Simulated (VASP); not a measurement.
**Density-of-states run, with input and output: AlPt3 (part 2 of 2)**

AlPt3 (Pm-3m, 4 atoms in the cell); Kohn-Sham DFT of a periodic cell, r2SCAN, DFT+U, VASP PAW PBE potentials, recommended, no spin polarisation (VASP 6.6.1); cutoff 520 eV, 5×5×5 k-mesh, tetrahedron occupations. The structure derives from a Materials Project entry. It belongs to a series of runs on one base structure; here: U = 5.

Geometry of the input (Å; fractional positions):
```
3.8899  0.0000  0.0000
0.0000  3.8899  0.0000
0.0000  0.0000  3.8899
Pt 0.5000  0.0000  0.5000
Pt 0.5000  0.5000  0.0000
Pt 0.0000  0.5000  0.5000
Al 0.0000  0.0000  0.0000
```

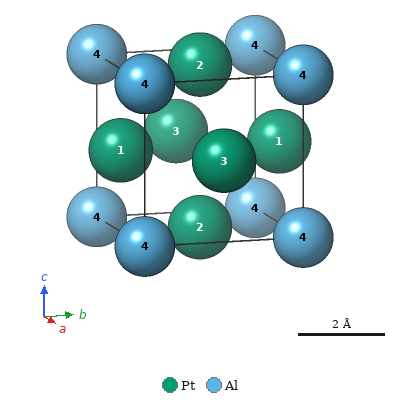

Figure 1. The structure as given in the input (spheres-only view of the cell of the calculation, seen slightly off an axis; atoms are numbered from 1 in the order of the input).

Parts of OUTCAR, continued
```
  o =  0.8199  v =  1.0000  0.0000  0.0000  0.0000  0.0000  0.0000  0.0000  0.0000  0.0000  0.0000      0.0000  0.0000  0.0000  0.0000  0.0000  0.0000  0.0000  0.0000  0.0000  0.0000
  o =  0.8199  v =  0.0000  0.0000  0.0000  0.0000  0.0000  1.0000  0.0000  0.0000  0.0000  0.0000      0.0000  0.0000  0.0000  0.0000  0.0000  0.0000  0.0000  0.0000  0.0000  0.0000
  o =  0.8199  v =  0.0000  1.0000 -0.0000 -0.0000  0.0000  0.0000  0.0000  0.0000  0.0000  0.0000      0.0000  0.0000  0.0000  0.0000  0.0000  0.0000  0.0000  0.0000  0.0000  0.0000
  o =  0.8199  v =  0.0000  0.0000  0.0000  0.0000  0.0000  0.0000  1.0000 -0.0000 -0.0000  0.0000      0.0000  0.0000  0.0000  0.0000  0.0000  0.0000  0.0000  0.0000  0.0000  0.0000
  o =  0.8806  v =  0.0000  0.0000  0.8660 -0.0000 -0.5000  0.0000  0.0000  0.0000  0.0000  0.0000      0.0000  0.0000  0.0000  0.0000  0.0000  0.0000  0.0000  0.0000  0.0000  0.0000
  o =  0.8806  v =  0.0000  0.0000  0.0000  0.0000  0.0000  0.0000  0.0000  0.8660 -0.0000 -0.5000      0.0000  0.0000  0.0000  0.0000  0.0000  0.0000  0.0000  0.0000  0.0000  0.0000
  o =  0.8871  v =  0.0000 -0.0000 -0.0000 -1.0000  0.0000  0.0000  0.0000  0.0000  0.0000  0.0000      0.0000  0.0000  0.0000  0.0000  0.0000  0.0000  0.0000  0.0000  0.0000  0.0000
  o =  0.8871  v =  0.0000  0.0000  0.0000  0.0000  0.0000  0.0000 -0.0000 -0.0000 -1.0000  0.0000      0.0000  0.0000  0.0000  0.0000  0.0000  0.0000  0.0000  0.0000  0.0000  0.0000
  o =  0.9210  v =  0.0000  0.0000  0.0000  0.0000  0.0000  0.0000 -0.0000 -0.5000  0.0000 -0.8660      0.0000  0.0000  0.0000  0.0000  0.0000  0.0000  0.0000  0.0000  0.0000  0.0000
  o =  0.9210  v =  0.0000 -0.0000 -0.5000  0.0000 -0.8660  0.0000  0.0000  0.0000  0.0000  0.0000      0.0000  0.0000  0.0000  0.0000  0.0000  0.0000  0.0000  0.0000  0.0000  0.0000

atom =   2  type =  1  l = 2

 onsite density matrix

spin component  1

  0.8871  0.0000  0.0000  0.0000 -0.0000
  0.0000  0.8199 -0.0000  0.0000 -0.0000
  0.0000 -0.0000  0.9210 -0.0000 -0.0000
  0.0000  0.0000 -0.0000  0.8199 -0.0000
 -0.0000 -0.0000 -0.0000 -0.0000  0.8806

spin component  2

  0.8871  0.0000  0.0000  0.0000 -0.0000
  0.0000  0.8199 -0.0000  0.0000 -0.0000
  0.0000 -0.0000  0.9210 -0.0000 -0.0000
  0.0000  0.0000 -0.0000  0.8199 -0.0000
 -0.0000 -0.0000 -0.0000 -0.0000  0.8806

 occupancies and eigenvectors

  o =  0.8199  v =  0.0000  0.6533  0.0000 -0.7571 -0.0000  0.0000  0.0000  0.0000  0.0000  0.0000      0.0000  0.0000  0.0000  0.0000  0.0000  0.0000  0.0000  0.0000  0.0000  0.0000
  o =  0.8199  v =  0.0000  0.0000  0.0000  0.0000  0.0000  0.0000  0.6533  0.0000 -0.7571 -0.0000      0.0000  0.0000  0.0000  0.0000  0.0000  0.0000  0.0000  0.0000  0.0000  0.0000
  o =  0.8199  v =  0.0000 -0.7571  0.0000 -0.6533 -0.0000  0.0000  0.0000  0.0000  0.0000  0.0000      0.0000  0.0000  0.0000  0.0000  0.0000  0.0000  0.0000  0.0000  0.0000  0.0000
  o =  0.8199  v =  0.0000  0.0000  0.0000  0.0000  0.0000  0.0000 -0.7571  0.0000 -0.6533 -0.0000      0.0000  0.0000  0.0000  0.0000  0.0000  0.0000  0.0000  0.0000  0.0000  0.0000
  o =  0.8806  v =  0.0000  0.0000  0.0000  0.0000  0.0000  0.0000  0.0000  0.0000 -0.0000  1.0000      0.0000  0.0000  0.0000  0.0000  0.0000  0.0000  0.0000  0.0000  0.0000  0.0000
  o =  0.8806  v =  0.0000  0.0000  0.0000 -0.0000  1.0000  0.0000  0.0000  0.0000  0.0000  0.0000      0.0000  0.0000  0.0000  0.0000  0.0000  0.0000  0.0000  0.0000  0.0000  0.0000
  o =  0.8871  v =  1.0000  0.0000  0.0000  0.0000  0.0000  0.0000  0.0000  0.0000  0.0000  0.0000      0.0000  0.0000  0.0000  0.0000  0.0000  0.0000  0.0000  0.0000  0.0000  0.0000
  o =  0.8871  v =  0.0000  0.0000  0.0000  0.0000  0.0000  1.0000  0.0000  0.0000  0.0000  0.0000      0.0000  0.0000  0.0000  0.0000  0.0000  0.0000  0.0000  0.0000  0.0000  0.0000
  o =  0.9210  v =  0.0000  0.0000  0.0000  0.0000  0.0000  0.0000  0.0000  1.0000  0.0000 -0.0000      0.0000  0.0000  0.0000  0.0000  0.0000  0.0000  0.0000  0.0000  0.0000  0.0000
  o =  0.9210  v =  0.0000  0.0000  1.0000  0.0000 -0.0000  0.0000  0.0000  0.0000  0.0000  0.0000      0.0000  0.0000  0.0000  0.0000  0.0000  0.0000  0.0000  0.0000  0.0000  0.0000

atom =   3  type =  1  l = 2

 onsite density matrix

spin component  1

  0.8199 -0.0000 -0.0000  0.0000 -0.0000
 -0.0000  0.8871  0.0000 -0.0000  0.0000
 -0.0000  0.0000  0.8907 -0.0000 -0.0175
  0.0000 -0.0000 -0.0000  0.8199  0.0000
 -0.0000  0.0000 -0.0175  0.0000  0.9109

spin component  2

  0.8199 -0.0000 -0.0000  0.0000 -0.0000
 -0.0000  0.8871  0.0000 -0.0000  0.0000
 -0.0000  0.0000  0.8907 -0.0000 -0.0175
  0.0000 -0.0000 -0.0000  0.8199  0.0000
 -0.0000  0.0000 -0.0175  0.0000  0.9109

 occupancies and eigenvectors

  o =  0.8199  v =  1.0000  0.0000  0.0000  0.0000  0.0000  0.0000  0.0000  0.0000  0.0000  0.0000      0.0000  0.0000  0.0000  0.0000  0.0000  0.0000  0.0000  0.0000  0.0000  0.0000
  o =  0.8199  v =  0.0000  0.0000  0.0000  0.0000  0.0000  1.0000  0.0000  0.0000  0.0000  0.0000      0.0000  0.0000  0.0000  0.0000  0.0000  0.0000  0.0000  0.0000  0.0000  0.0000
  o =  0.8199  v =  0.0000  0.0000 -0.0000  1.0000  0.0000  0.0000  0.0000  0.0000  0.0000  0.0000      0.0000  0.0000  0.0000  0.0000  0.0000  0.0000  0.0000  0.0000  0.0000  0.0000
  o =  0.8199  v =  0.0000  0.0000  0.0000  0.0000  0.0000  0.0000  0.0000 -0.0000  1.0000  0.0000      0.0000  0.0000  0.0000  0.0000  0.0000  0.0000  0.0000  0.0000  0.0000  0.0000
  o =  0.8806  v =  0.0000 -0.0000  0.8660 -0.0000  0.5000  0.0000  0.0000  0.0000  0.0000  0.0000      0.0000  0.0000  0.0000  0.0000  0.0000  0.0000  0.0000  0.0000  0.0000  0.0000
  o =  0.8806  v =  0.0000  0.0000  0.0000  0.0000  0.0000  0.0000 -0.0000  0.8660 -0.0000  0.5000      0.0000  0.0000  0.0000  0.0000  0.0000  0.0000  0.0000  0.0000  0.0000  0.0000
  o =  0.8871  v =  0.0000 -1.0000 -0.0000  0.0000 -0.0000  0.0000  0.0000  0.0000  0.0000  0.0000      0.0000  0.0000  0.0000  0.0000  0.0000  0.0000  0.0000  0.0000  0.0000  0.0000
  o =  0.8871  v =  0.0000  0.0000  0.0000  0.0000  0.0000  0.0000 -1.0000 -0.0000  0.0000 -0.0000      0.0000  0.0000  0.0000  0.0000  0.0000  0.0000  0.0000  0.0000  0.0000  0.0000
  o =  0.9210  v =  0.0000  0.0000  0.0000  0.0000  0.0000  0.0000  0.0000 -0.5000 -0.0000  0.8660      0.0000  0.0000  0.0000  0.0000  0.0000  0.0000  0.0000  0.0000  0.0000  0.0000
  o =  0.9210  v =  0.0000  0.0000 -0.5000 -0.0000  0.8660  0.0000  0.0000  0.0000  0.0000  0.0000      0.0000  0.0000  0.0000  0.0000  0.0000  0.0000  0.0000  0.0000  0.0000  0.0000

 number of electron      32.9999997 magnetization

 Free energy of the ion-electron system (eV)
  ---------------------------------------------------
  ext. energy  EPLUGINS =         0.00000000
  ---------------------------------------------------
  free energy    TOTEN  =      -154.11186826 eV

  energy without entropy =     -154.11186826  energy(sigma->0) =     -154.11186826

 E-fermi :   9.7163     XC(G=0): -13.8274     alpha+bet :-16.9405

 val. band max:       10.3613248528   @ k =   0.0000   0.0000   0.0000
 cond. band min:      10.0642967364   @ k =   0.2000   0.2000   0.0000
 fundamental gap:     -0.2970281164
 Fermi energy:         9.7162944565

 k-point     1 :       0.0000    0.0000    0.0000
  band No.  band energies     occupation
      1      -0.4238      2.00000
      2       1.8290      2.00000
      3       3.3231      2.00000
      4       3.3231      2.00000
      5       3.3502      2.00000
      6       3.3502      2.00000
      7       3.3502      2.00000
      8       6.7310      2.00000
      9       6.7310      2.00000
     10       6.7310      2.00000
     11       8.1317      2.00000
     12       8.1317      2.00000
     13       9.4214      2.00000
     14      10.3613      1.45537
     15      10.3613      1.36022
     16      10.3613     -0.26653
     17      10.8363      0.00000
     18      10.8363      0.00000
     19      10.8363      0.00000
     20      16.8795      0.00000

 k-point     2 :       0.2000    0.0000    0.0000
  band No.  band energies     occupation
      1       0.0798      2.00000
      2       2.2210      2.00000
      3       3.2920      2.00000
      4       3.5185      2.00000
      5       3.6187      2.00000
      6       3.6187      2.00000
      7       3.7830      2.00000
      8       6.4641      2.00000
      9       6.4641      2.00000
     10       6.4733      2.00000
     11       7.5705      2.00000
     12       8.1293      2.00000
     13       8.9147      2.00000
     14       8.9147      1.99695
     15       8.9730      1.99728
     16       9.1933      2.15882
     17      10.3625     -0.09093
     18      12.5566      0.00000
     19      12.5566      0.00000
     20      16.2764      0.00000

 k-point     3 :       0.4000    0.0000    0.0000
  band No.  band energies     occupation
      1       1.4124      2.00000
      2       2.7700      2.00000
      3       3.1477      2.00000
      4       3.8680      2.00000
      5       4.2035      2.00000
      6       4.2035      2.00000
      7       4.8722      2.00000
      8       5.9827      2.00000
      9       6.1191      2.00000
     10       6.1191      2.00000
     11       6.4399      2.00000
     12       7.1534      2.00000
     13       7.5449      2.00000
     14       7.5449      2.00000
     15       7.6305      2.00000
     16       8.3672      2.07240
     17      10.3645     -0.37334
     18      14.9707      0.00000
     19      14.9707      0.00000
     20      15.1339      0.00000

 k-point     4 :       0.2000    0.2000    0.0000
  band No.  band energies     occupation
      1       0.5519      2.00000
      2       2.5761      2.00000
      3       3.5513      2.00000
      4       3.5570      2.00000
      5       3.7540      2.00000
      6       3.9557      2.00000
      7       4.0318      2.00000
      8       5.6421      2.00000
      9       6.3649      2.00000
     10       6.9982      2.00000
     11       7.2065      2.00000
     12       7.4647      2.00000
     13       7.8766      2.00000
     14       8.4715      2.00635
     15       8.6573      2.00554
     16       9.7764      1.53843
     17      10.0643      0.06145
     18      11.6786      0.00000
     19      13.6157      0.00000
     20      16.3342      0.00000

 k-point     5 :       0.4000    0.2000    0.0000
  band No.  band energies     occupation
      1       1.7962      2.00000
      2       3.1121      2.00000
      3       3.4627      2.00000
      4       3.9101      2.00000
      5       4.1181      2.00000
      6       4.4040      2.00000
      7       4.8023      2.00000
      8       5.4691      2.00000
      9       5.5665      2.00000
     10       6.3908      2.00000
     11       6.6764      2.00000
     12       6.8526      2.00000
     13       7.4627      2.00000
     14       7.4889      2.00000
     15       8.0680      2.00000
     16       8.7422      2.05833
     17       9.5286      1.55198
     18      12.8416      0.00000
     19      14.5150      0.00000
     20      15.6924      0.00000

 [... the levels of 4 k-points are left out ...]

 k-point    10 :       0.4000    0.4000    0.4000
  band No.  band energies     occupation
      1       1.4246      2.00000
      2       2.9982      2.00000
      3       3.4511      2.00000
      4       3.4511      2.00000
      5       5.2390      2.00000
      6       5.2390      2.00000
      7       5.5098      2.00000
      8       5.6646      2.00000
      9       6.3474      2.00000
     10       6.3474      2.00000
     11       6.9209      2.00000
     12       6.9209      2.00000
     13       7.8581      2.00000
     14       8.1361      2.00000
     15       8.1361      2.00000
     16       9.7439      1.51408
     17      10.3657     -0.11303
     18      10.5380      0.00000
     19      10.5380      0.00000
     20      14.4088      0.00000

------------------------ aborting loop because EDIFF is reached ----------------------------------------

  FORCE on cell =-STRESS in cart. coord.  units (eV):
  Direction    XX          YY          ZZ          XY          YZ          ZX
  --------------------------------------------------------------------------------------
  -------------------------------------------------------------------------------------
  Total       -3.7628056     -3.7628056     -3.7628056     -0.0000000      0.0000000     -0.0000000
  in kB     -102.4227478   -102.4227478   -102.4227478     -0.0000000      0.0000000     -0.0000000
  external PRESSURE =    -102.4227478 kB  Pullay stress =       0.0000000 kB

 VOLUME and BASIS-vectors are now :
 -----------------------------------------------------------------------------
  energy-cutoff  :      520.00
  volume of cell :       58.86
      direct lattice vectors                 reciprocal lattice vectors
     3.889931740  0.000000000  0.000000000     0.257073920  0.000000000  0.000000000
     0.000000000  3.889931740  0.000000000     0.000000000  0.257073920  0.000000000
     0.000000000  0.000000000  3.889931740     0.000000000  0.000000000  0.257073920

 POSITION                                       TOTAL-FORCE (eV/Angst)
 -----------------------------------------------------------------------------------
      1.94497      0.00000      1.94497         0.000000      0.000000      0.000000
      1.94497      1.94497      0.00000         0.000000      0.000000      0.000000
      0.00000      1.94497      1.94497         0.000000      0.000000      0.000000
      0.00000      0.00000      0.00000         0.000000      0.000000      0.000000
 -----------------------------------------------------------------------------------
    total drift:                                0.000000      0.000000     -0.000000

  FREE ENERGIE OF THE ION-ELECTRON SYSTEM (eV)
  ---------------------------------------------------
  free  energy   TOTEN  =      -154.1118682564 eV

  energy  without entropy=     -154.1118682564  energy(sigma->0) =     -154.11186826

 total charge

# of ion       s       p       d       tot
------------------------------------------
    1        0.617   0.534   8.592   9.743
    2        0.617   0.534   8.592   9.743
    3        0.617   0.534   8.592   9.743
    4        0.365   0.297   0.000   0.662
--------------------------------------------------
tot          2.216   1.899  25.776  29.891
```

CONTCAR
```
AlPt3
   1.00000000000000
     3.8899317400000002    0.0000000000000000    0.0000000000000000
     0.0000000000000000    3.8899317400000002    0.0000000000000000
     0.0000000000000000    0.0000000000000000    3.8899317400000002
  Pt              Al
     3     1
Direct
     0.5000000000000000    0.0000000000000000    0.5000000000000000
     0.5000000000000000    0.5000000000000000    0.0000000000000000
     0.0000000000000000    0.5000000000000000    0.5000000000000000
     0.0000000000000000    0.0000000000000000    0.0000000000000000

  0.00000000E+00  0.00000000E+00  0.00000000E+00
  0.00000000E+00  0.00000000E+00  0.00000000E+00
  0.00000000E+00  0.00000000E+00  0.00000000E+00
  0.00000000E+00  0.00000000E+00  0.00000000E+00
```

Key numbers

| quantity | value |
| --- | --- |
| outcome | converged |
| space group (tolerance 0.01 Å) | Pm-3m (221) |
| electrons treated | 33 |
| free energy | −154.1119 eV |
| Fermi energy of the self-consistent step | 9.716 eV |
| gap on the k-point mesh | none (metallic) |
| pressure | −10.24 GPa |
| largest force (length of the vector) | under 0.001 eV/Å |
| hardware | 1 thread of AMD EPYC (Zen 3), 64 GiB of memory available, shared host |

Notes

Spin–orbit coupling is left out, which matters for Pt. The cell is under a tension of 10.2 GPa at this level, so it is not at its volume of zero pressure.
